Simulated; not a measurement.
## What a change does: single-point calculation on Ta$_{2}$N

System: Ta$_{2}$N (C2/m, 3 atoms in the cell).
Method of run A: DFT PBE, scalar-relativistic, plane waves, PAW, no spin polarisation.

The structure derives from a Materials Project entry. Text and figures count atoms from 1; the logs count them from 0 in places.

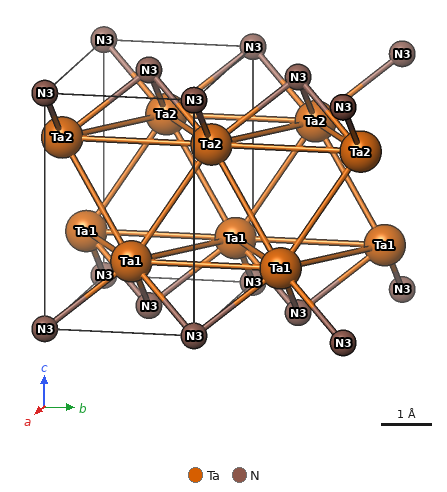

The input geometry (ball-and-stick view of the cell 2 times as large as that of the calculation, set on its symmetry axes, repeated 1 × 2 × 1, seen slightly off an axis; atoms are numbered from 1 in the order of the input). An atom can appear more than once, as a periodic image.

**Input, run A**
```yaml
crystal:
  lattice:
    - [3.1011400556, 0.0, 0.0]
    - [-1.5505700278, 2.6856660688, 0.0]
    - [0.0, 0.0, 4.8818900623]
  atoms:
    - { symbol: Ta, position: [0.7039013777, 0.4078027554, 0.7449050322] }
    - { symbol: Ta, position: [0.2960986223, 0.5921972446, 0.2550949678] }
    - { symbol: "N", position: [0.0, 0.0, 0.0] }
basis:
  ecutwfc: 420
kpoints:
  mp_grid: { grid: [18, 18, 10] }
hamiltonian:
  xc: pbe
scf:
  occupations: { method: gaussian, width: 0.15 }
output:
  forces: true
  stress: true
  eigenvalues: true
```

Launched with:
```bash
dft run input.yaml --threads 2 --pin off --max-ram 5120MiB --backend cpu --events-out ev --progress --plain --runs-dir out
```

Hardware: 2 threads of Intel Xeon @ 2.90GHz (Ice Lake), 192 GiB of memory available, shared host.

**Output, shortened to warnings, some set-up lines, iterations and results (run A)**
```
Basis set: ecut = 420 eV, 773 PW (Γ), exchange–correlation on 48×48×72 points (8 copies of the dense FFT grid, shifted against one another)
Symmetry: 4 space group operations
k-points: 866 of 3240
Initial density: superposition of atomic densities (neutral atoms: chi_scale 0, normalization atom), corrected by the library's trained network
[...]
SCF iter   1: F=—  HF=-20250.638173 eV  |F-HF|=—  |Δ(HF+E_count)|=         —  Δρ=6.94e-3  dr2=1.45e-2  ethr=1.77e-3  ⟨swp⟩=5.0  Hψ=76831  notcnv=0
SCF iter   2: F=—  HF=-20250.636434 eV  |F-HF|=—  |Δ(HF+E_count)|=   1.74e-3  Δρ=3.91e-3  dr2=4.14e-3  ethr=4.66e-5  ⟨swp⟩=1.0  Hψ=24251  notcnv=0
SCF iter   3: F=—  HF=-20250.636135 eV  |F-HF|=—  |Δ(HF+E_count)|=   2.99e-4  Δρ=1.10e-3  dr2=7.44e-4  ethr=1.34e-5  ⟨swp⟩=2.3  Hψ=21646  notcnv=0
SCF iter   4: F=—  HF=-20250.636016 eV  |F-HF|=—  |Δ(HF+E_count)|=   1.19e-4  Δρ=2.70e-4  dr2=2.83e-5  ethr=2.40e-6  ⟨swp⟩=2.0  Hψ=23201  notcnv=0
SCF iter   5: F=—  HF=-20250.636021 eV  |F-HF|=—  |Δ(HF+E_count)|=   5.64e-6  Δρ=4.21e-5  dr2=9.18e-7  ethr=9.14e-8  ⟨swp⟩=2.0  Hψ=22932  notcnv=0
SCF iter   6: F=-20250.636021 eV  HF=-20250.636021 eV  |F-HF|=9.93e-9  |Δ(HF+E_count)|=   1.13e-7  Δρ=1.05e-5  dr2=3.97e-8  ethr=3.23e-10  ⟨swp⟩=6.6  Hψ=78531  notcnv=0
SCF 1 converged in 6 iterations: F = -20250.636021 eV  dr2 = 3.97e-8
SCF converged after 6 iterations
Free energy (F): -20250.636021 eV
Harris-Foulkes:  -20250.636021 eV  (|F-HF|=9.93e-9)
Internal energy: -20250.622056 eV  (E = F + TS)
E sigma→0 (E₀):  -20250.629039 eV
Entropy (-TS):   -0.013966 eV (-4.655 meV/atom)
Fermi energy:    19.675137 eV
--- Per-component energies (eV) ---
  E_band       = -176.967490
  E_kinetic    = 866.174046
  E_local      = -1257.113518  (includes V_loc(G=0)·N_el)
  E_nonlocal   = 74.396262
  E_hartree    = 435.979446
  E_xc         = -498.510734
  E_vxc        = -486.526925  (∫ρ·V_xc dr)
  E_paw        = -16921.015369  (= ΣΔE_a)
  E_vpaw       = -245.856877  (= ΣTr[D̂ρ^β])
  E_aug_tail   = 0.000335  (compensation charges beyond the density's cutoff)
  E_ewald      = -2950.532524
  E_smearing   = -0.013966  (= −TS)
  E_closure    = 0.000000  (closes the sum)
  Σ components = -20250.636021   (vs F -20250.636021, Δ=0.00e0)
--- Forces (eV/Å), atoms counted from 1 ---
  atom   1  Ta     0.00000000    -1.52994524    -0.66233425
  atom   2  Ta     0.00000000     1.52994524     0.66233425
  atom   3  N      0.00000000     0.00000000     0.00000000
  max |Σ_I F_I| component: 0.00e0 eV/Å
--- Stress (GPa, compression-positive) ---
        0.239828       0.000000       0.000000
        0.000000       9.643346      11.797640
        0.000000      11.797640       7.306850
  P = ⅓ Tr σ = 5.7300 GPa (57.300 kbar)
```

For run B the input was changed thus:
```diff
-    - { symbol: Ta, position: [0.7039013777, 0.4078027554, 0.7449050322] }
-    - { symbol: Ta, position: [0.2960986223, 0.5921972446, 0.2550949678] }
+    - { symbol: Ta, position: [0.6945926999, 0.3891853999, 0.7449050322] }
+    - { symbol: Ta, position: [0.3054073001, 0.6108146001, 0.2550949678] }
```

Predict how the results change.

With the same functional and potentials, run B lies 43.2 meV per atom lower. The pressure goes from 5.73 to 3.23 GPa. The largest force goes from 1.667 to 1.126 eV/Å. The number of SCF iterations is the same.

**Output, shortened to warnings, some set-up lines, iterations and results (run B)**
```
Basis set: ecut = 420 eV, 773 PW (Γ), exchange–correlation on 48×48×72 points (8 copies of the dense FFT grid, shifted against one another)
Symmetry: 4 space group operations
k-points: 866 of 3240
Initial density: superposition of atomic densities (neutral atoms: chi_scale 0, normalization atom), corrected by the library's trained network
[...]
SCF iter   1: F=—  HF=-20250.767734 eV  |F-HF|=—  |Δ(HF+E_count)|=         —  Δρ=6.27e-3  dr2=1.30e-2  ethr=1.77e-3  ⟨swp⟩=5.0  Hψ=76529  notcnv=0
SCF iter   2: F=—  HF=-20250.766222 eV  |F-HF|=—  |Δ(HF+E_count)|=   1.51e-3  Δρ=3.65e-3  dr2=4.24e-3  ethr=4.18e-5  ⟨swp⟩=1.0  Hψ=24251  notcnv=0
SCF iter   3: F=—  HF=-20250.765839 eV  |F-HF|=—  |Δ(HF+E_count)|=   3.83e-4  Δρ=1.04e-3  dr2=7.14e-4  ethr=1.37e-5  ⟨swp⟩=2.1  Hψ=20272  notcnv=0
SCF iter   4: F=—  HF=-20250.765712 eV  |F-HF|=—  |Δ(HF+E_count)|=   1.27e-4  Δρ=2.81e-4  dr2=2.71e-5  ethr=2.30e-6  ⟨swp⟩=2.0  Hψ=23318  notcnv=0
SCF iter   5: F=—  HF=-20250.765719 eV  |F-HF|=—  |Δ(HF+E_count)|=   7.04e-6  Δρ=4.67e-5  dr2=1.04e-6  ethr=8.73e-8  ⟨swp⟩=2.0  Hψ=22860  notcnv=0
SCF iter   6: F=-20250.765719 eV  HF=-20250.765719 eV  |F-HF|=1.14e-8  |Δ(HF+E_count)|=   1.18e-7  Δρ=1.15e-5  dr2=4.74e-8  ethr=3.23e-10  ⟨swp⟩=6.6  Hψ=79020  notcnv=0
SCF 1 converged in 6 iterations: F = -20250.765719 eV  dr2 = 4.74e-8
SCF converged after 6 iterations
Free energy (F): -20250.765719 eV
Harris-Foulkes:  -20250.765719 eV  (|F-HF|=1.14e-8)
Internal energy: -20250.751754 eV  (E = F + TS)
E sigma→0 (E₀):  -20250.758736 eV
Entropy (-TS):   -0.013965 eV (-4.655 meV/atom)
Fermi energy:    19.684137 eV
--- Per-component energies (eV) ---
  E_band       = -176.996887
  E_kinetic    = 865.428426
  E_local      = -1250.730108  (includes V_loc(G=0)·N_el)
  E_nonlocal   = 74.021135
  E_hartree    = 433.131977
  E_xc         = -498.361087
  E_vxc        = -486.335214  (∫ρ·V_xc dr)
  E_paw        = -16920.835275  (= ΣΔE_a)
  E_vpaw       = -245.645465  (= ΣTr[D̂ρ^β])
  E_aug_tail   = 0.000358  (compensation charges beyond the density's cutoff)
  E_ewald      = -2953.407181
  E_smearing   = -0.013965  (= −TS)
  E_closure    = -0.000000  (closes the sum)
  Σ components = -20250.765719   (vs F -20250.765719, Δ=0.00e0)
--- Forces (eV/Å), atoms counted from 1 ---
  atom   1  Ta     0.00000000    -1.07330218    -0.34114092
  atom   2  Ta     0.00000000     1.07330218     0.34114092
  atom   3  N      0.00000000     0.00000000     0.00000000
  max |Σ_I F_I| component: 5.55e-17 eV/Å
--- Stress (GPa, compression-positive) ---
       -0.055275       0.000000       0.000000
        0.000000       5.913044       7.852162
        0.000000       7.852163       3.844828
  P = ⅓ Tr σ = 3.2342 GPa (32.342 kbar)
```

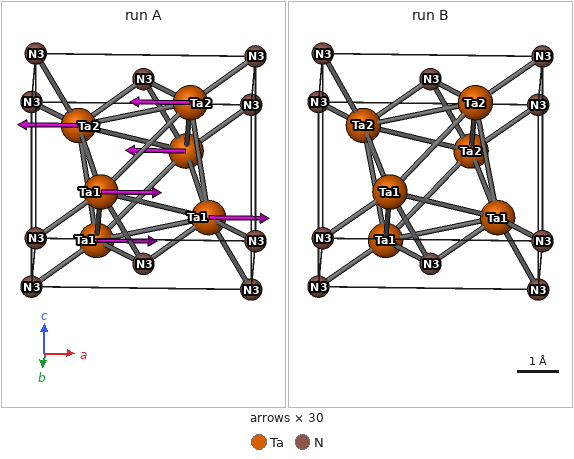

The two input geometries at one scale (ball-and-stick view of the cell 2 times as large as that of the calculation, set on its symmetry axes, seen at an oblique angle). The pink arrows on the first give the shifts of the atoms relative to the cell, magnified 30 times. The largest moves, 0.050 Å, are those of Ta1 and Ta2. N stays in place. The cell stays as it was. Among the contacts that change: Ta1–Ta2 3.243 → 3.176 Å, Ta1–N3 2.020 → 2.060 Å.

**The two runs side by side**

| quantity | run A | run B |
| --- | --- | --- |
| outcome | converged | converged |
| free energy per atom (eV) | −6750.2120 | −6750.2552 |
| energy per atom, smearing taken to zero (eV) | −6750.2097 | −6750.2529 |
| gap on the mesh (eV) | 0.00 | 0.00 |
| pressure (GPa) | 5.73 | 3.23 |
| largest force (eV/Å) | 1.667 | 1.126 |
| SCF iterations | 6 | 6 |
| irreducible k-points | 866 | 866 |
| plane waves at Γ | 773 | 773 |
| wall time (shared host) | 14 s | 15 s |

For both runs: Spin–orbit coupling is left out, which matters for Ta. The cell holds an odd number of electrons but the run has no spin polarisation.
